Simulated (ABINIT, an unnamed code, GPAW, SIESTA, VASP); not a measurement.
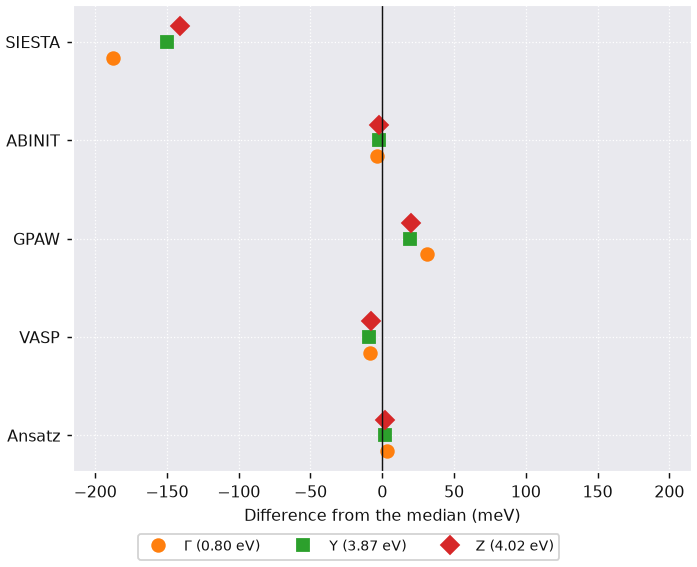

Lowest conduction level at each named k point, counted from the valence-band top at Γ, for SnO$_{2}$, space group Pnnm (No. 58), 6 atoms in the cell; a = 4.79 Å, b = 4.87 Å, c = 3.24 Å, α = 90.00°, β = 90.00°, γ = 90.00°. Five programs ran PBE (no spin polarisation, no spin-orbit coupling) on the same cell and 6×6×8 k mesh. The plot shows each result less the median of the plane-wave runs, which the legend gives. In reduced coordinates of the cell that was run, Y is (0.5, 0, 0) and Z is (0, 0.5, 0).

How well do the programs agree?

The plane-wave programs (unnamed code, VASP, GPAW and ABINIT) agree within 41 meV at these points. SIESTA departs by up to −187 meV (at Γ).

| program | kind | valence electrons | Γ (eV) | Y (eV) | Z (eV) |
| --- | --- | --- | --- | --- | --- |
| unnamed code | plane waves | 52 | 0.807 | 3.869 | 4.026 |
| VASP | plane waves | 52 | 0.795 | 3.858 | 4.016 |
| GPAW | plane waves | 52 | 0.835 | 3.886 | 4.044 |
| ABINIT | plane waves | 52 | 0.800 | 3.865 | 4.022 |
| SIESTA | local basis | 52 | 0.616 | 3.717 | 3.883 |

Settings. Unnamed-code PAW, 420 eV cutoff, Fermi-Dirac smearing of 0.05 eV (unnamed code). VASP PAW PBE potentials, release 64 (Sn_d, O), 520 eV cutoff, Fermi-Dirac smearing of 0.05 eV (VASP). GPAW PAW data sets (gpaw-data 1.2.1), 800 eV cutoff, Fermi-Dirac smearing of 0.05 eV (GPAW). JTH PAW PBE v2.0, 626 eV cutoff, Fermi-Dirac smearing of 0.05 eV (ABINIT 10.8.3 (patched build)). PseudoDojo 0.4 standard (PBE files), Fermi-Dirac smearing of 0.05 eV (SIESTA 5.4.2).

LDA, GGA and most meta-GGA functionals understate gaps. The usual form of SnO2 is rutile. SIESTA: the basis of atomic orbitals isn't converged, which shifts gaps and empty levels.

Run times:

- unnamed code: 6 s of wall time on 2 threads of an Arm Neoverse V1, started by `dft run input.yaml --threads 2 --pin off --max-ram 5120MiB --backend cpu --events-out ev --progress --plain --runs-dir out`.
- VASP: on 1 core of an AMD EPYC 9R45 (Zen 5), started by `mpirun -np 1 vasp_std > vasp.out`.
- GPAW: on 1 thread of an Intel Xeon at 2.5 GHz (Skylake/Cascade Lake), started by `OMP_NUM_THREADS=1 python run.py`.
- ABINIT: on 1 thread of an AMD EPYC 7R43 (Zen 3), started by `abinit run.abi > log 2>&1`.
- SIESTA: on 1 thread of an Arm Neoverse V2, started by `siesta < SnO2.fdf > SnO2.out 2>&1`.

Each time is that of a single run on a host shared with other jobs, which can slow it. A time includes anything else that the run computed. The unnamed code was a development build.
